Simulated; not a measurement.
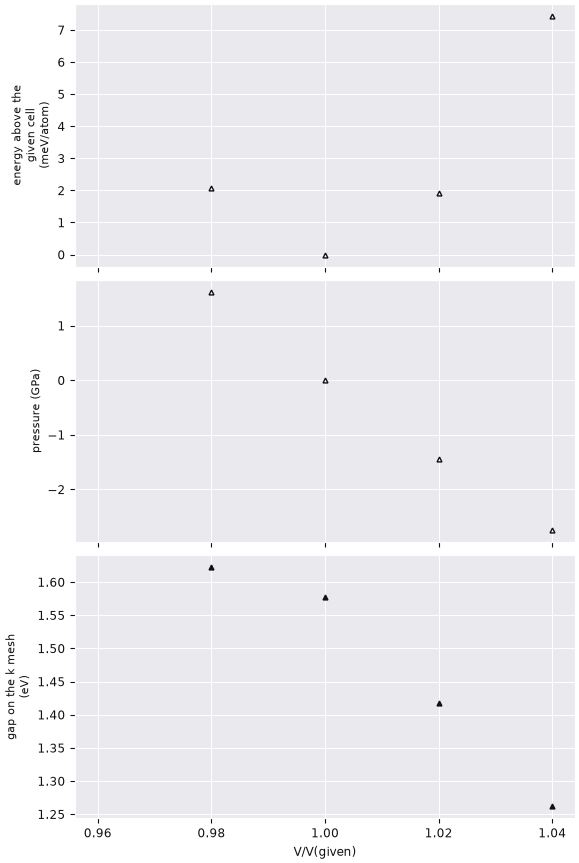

Plotted: energy above the given cell, pressure and gap on the k mesh against V/V(given) for GaP, space group F-43m (No. 216).

Cell as given: a = 3.893 Å, b = 3.893 Å, c = 3.893 Å, α = 60.00°, β = 60.00°, γ = 60.00°; 2 atoms.

Method: plane-wave density functional theory, PAW datasets, Gaussian smearing 0.05 eV: equation of state, the given cell scaled in volume with shape and atoms relaxed at each volume (as far as symmetry leaves them free); third-order Birch-Murnaghan fit. Level: PBE, no spin polarisation.

- PAW set: soft_2
- wave cutoff: 420 eV
- k mesh: 10×10×10
- symmetry use: detected

V(given) is 20.87 Å³/atom.

The point at V/V(given) 0.96 is left out of the plot. What does the calculation give there?

```json
{"V/V(given)": "0.96", "energy above the given cell (meV/atom)": "8.62", "pressure (GPa)": "3.437", "gap on the k mesh (eV)": "1.588"}
```

Cost: 5 of the runs behind this (PBE single point; inputs of 2 atoms) took 0.57 to 6.5 s of wall time each (median 0.58 s), on 4 threads of Intel Xeon Platinum 8488C (Sapphire Rapids). The hosts were shared, so the times are rough. The program was a development build.
